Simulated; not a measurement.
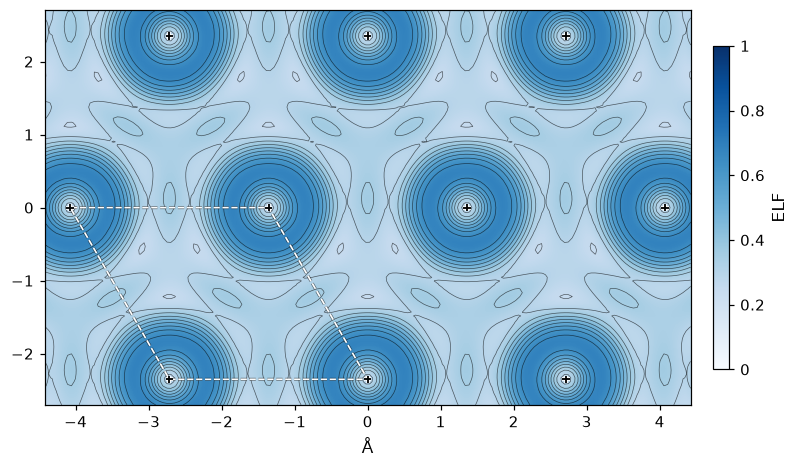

The ELF on a plane through atoms (crosses mark nuclei in the plane).

Computed with an electronic-structure code, Kohn-Sham DFT of a periodic cell, revPBE with D4, built-in PAW.

Candidates:
A. SiO2, a = 4.85 Å, b = 4.85 Å, c = 5.37 Å, α = 90.00°, β = 90.00°, γ = 120.00°. Space group P3₁21; a structure from a database of computed crystals, not necessarily the ambient phase.
B. Ir, a = 2.72 Å, b = 2.72 Å, c = 4.40 Å, α = 90.00°, β = 90.00°, γ = 120.00°. Space group P6₃/mmc; a structure from a database of computed crystals, not necessarily the ambient phase.

Q: Which system is this?

A: Candidate B: Ir on the (001) plane of the conventional cell, which holds Ir. Ir–Ir (2.72 Å): the ELF is about 0.35 at the midpoint (no shared electron pair shows on this line).

Cost: of two timed runs behind this (revPBE+D4 cell relaxation), the shorter needed 4 s of wall time and the longer 35 s, on 2 to 4 threads of Arm Neoverse V1 or Intel Xeon 6975P-C (Granite Rapids). Shared hosts; development build.
